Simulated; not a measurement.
```
CELL_PARAMETERS angstrom
9.47161 0.00000 0.00000
-4.73580 8.20265 0.00000
0.00000 0.00000 24.82527
ATOMIC_POSITIONS crystal
S 0.44444 0.22222 0.32225
S 0.44444 0.55556 0.32225
S 0.44444 0.88889 0.32225
S 0.77778 0.22222 0.32225
S 0.77778 0.55556 0.32225
S 0.77778 0.88889 0.32225
S 0.11111 0.22222 0.32225
S 0.11111 0.55556 0.32225
S 0.11111 0.88889 0.32225
W 0.22225 0.11108 0.38579
W 0.22223 0.44446 0.38580
W 0.22212 0.77774 0.38580
W 0.55560 0.11108 0.38577
W 0.55561 0.44447 0.38579
W 0.55561 0.77785 0.38577
W 0.88877 0.11105 0.38577
W 0.88891 0.44455 0.38580
W 0.88891 0.77768 0.38580
S 0.44459 0.22219 0.44918
S 0.44456 0.55571 0.44918
S 0.44440 0.88887 0.44934
S 0.77779 0.22230 0.44935
S 0.77772 0.55553 0.44939
S 0.77781 0.88883 0.44935
S 0.11094 0.22208 0.44917
S 0.11109 0.55553 0.44937
S 0.11108 0.88891 0.44937
Mo 0.33436 0.33283 0.60641
F 0.15018 0.23838 0.64923
F 0.51806 0.42664 0.56285
F 0.24010 0.42255 0.56299
F 0.42935 0.24322 0.64902
F 0.24408 0.14873 0.56304
F 0.42440 0.51757 0.64894
```

Computed without spin polarisation.

Computed with DFT PBE+D3(BJ), scalar-relativistic, plane waves, PAW.

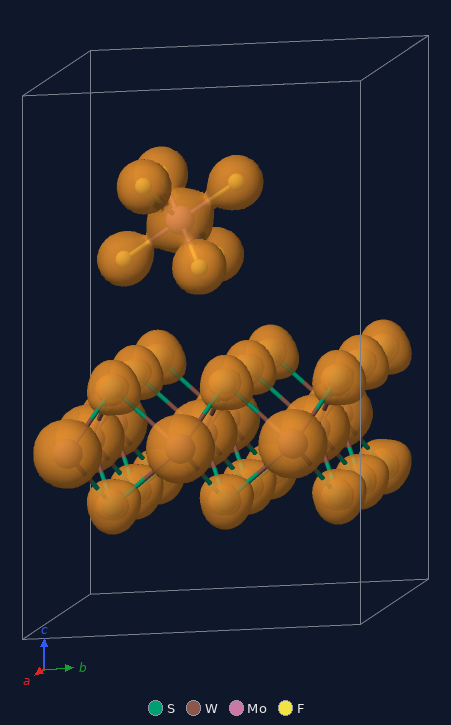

MoW$_{9}$S$_{18}$F$_{6}$ (slab). Isosurface of the valence pseudo-density at 1 e/Å³ (orange), seen slightly off an axis. Sticks mark near contacts.

How is the density connected at this value?

Answer. At this value the density breaks into separate islands; it holds about 50 % of the electrons treated as valence (semicore included). It bridges the sampled Mo–F (1.85 Å) contacts, where the density stays above the isovalue. It is pinched off along the sampled W–S (2.41 Å) contacts. On the grid the lowest density along these lines, outside the cores, is 1.1 e/Å³ (Mo–F, 1.85 Å) and 0.63 e/Å³ (W–S, 2.41 Å).

Time and hardware: the PBE+D3(BJ) relaxation behind this (34 atoms in its input) took 9.8 min (wall time) on 4 threads of Intel Xeon 6975P-C (Granite Rapids), with a peak memory of 6.2 GiB. Command: `dft run input.yaml --threads 4 --pin off --max-ram 10240MiB --backend cpu --events-out ev --progress --plain --runs-dir out`. The host was shared, and the program was a development build.
